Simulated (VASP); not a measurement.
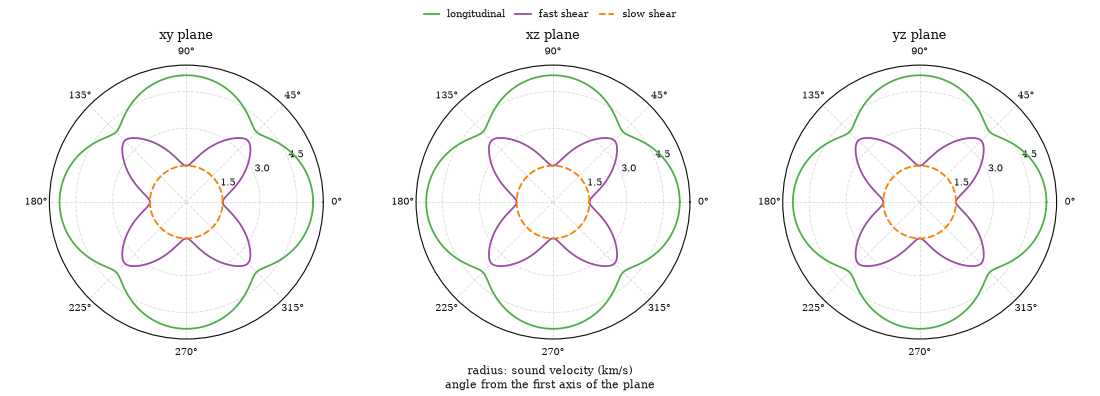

Calculation (VASP 6.6.1): plane-wave DFT, no spin polarisation; elastic constants in Voigt order on the axes of the given cell. Level: PBEsol with rVV10.

| setting | value |
| --- | --- |
| k mesh | 6×6×6 |
| occupations | Gaussian |
| smearing width | 0.05 eV |
| potentials | VASP PAW PBE potentials, recommended, 4f in core |
| wave cutoff | 600 eV |
| read at | relaxed cell |

The given structure:
```yaml
crystal:
  lattice:
    - [0.00000, 2.77096, 2.77096]
    - [2.77096, 0.00000, 2.77096]
    - [2.77096, 2.77096, 0.00000]
  atoms:
    - { symbol: Lu, position: [0.00000, 0.00000, 0.00000] }
    - { symbol: Se, position: [0.50000, 0.50000, 0.50000] }
```

Figure. Sound velocities against the direction of travel in the xy, xz and yz planes, from the elastic constants and the density for LuSe, space group Fm-3m (No. 225).

The cell shown is the relaxed one, at which the result was read.

Along x the longitudinal wave runs at 5.16 km/s and the transverse ones at 1.48 and 1.48 km/s, the same along y and z; along x + y they run at 4.04, 3.54 and 1.48 km/s (density 9.91 g/cm³). Over all directions E runs from 61 to 262 GPa, a ratio of 4.3, a strong anisotropy. E is 262 GPa along x, y and z alike, and 61 GPa along the body diagonal x + y + z. The Hill averages are K = 98 GPa and G = 48 GPa; K/G = 2.07.

Run time: the VASP run behind this (2 atoms in its input) took 9.9 min on one MPI rank of AMD EPYC 9R45 (Zen 5). The command was `mpirun -np 1 vasp_std > vasp.out`. The host was shared with other jobs, which can slow a run.
